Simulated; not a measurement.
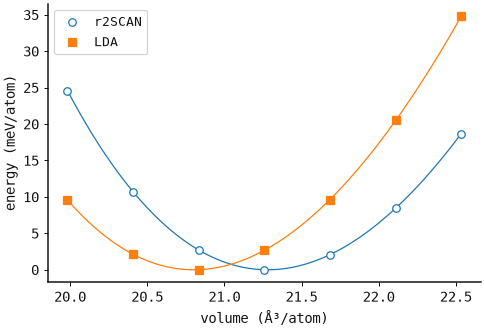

Plotted: energy against volume, with one curve for each functional, for Si (space group I4/mmm).

Calculation: plane-wave DFT, no spin polarisation; energies at scaled volumes of the given cell, shape and fractions fixed, counted from the fit's minimum, third-order Birch-Murnaghan fit. All runs: no spin polarisation.

- k mesh: 8×8×8
- occupations: Fermi–Dirac
- smearing width: 0.05 eV
- potentials: built-in PAW

Settings that differ: r2SCAN: density cutoff 2000 eV, wave cutoff 500 eV; LDA: density cutoff 1680 eV, wave cutoff 420 eV.

### Order the curves by fitted equilibrium volume, smallest first.

LDA 20.802, r2SCAN 21.280 Å³/atom.

Note: the atomic fractions, and in a volume scan the shape, are frozen while scaling, which makes layered, chain and framework solids too stiff.

Run times: 16 timed runs behind this (inputs of 4 atoms) took 3.1 to 72 s of wall time each (median 9.2 s), on 2 threads of Arm Neoverse N1. The hosts were shared with other jobs. The program was a development build.
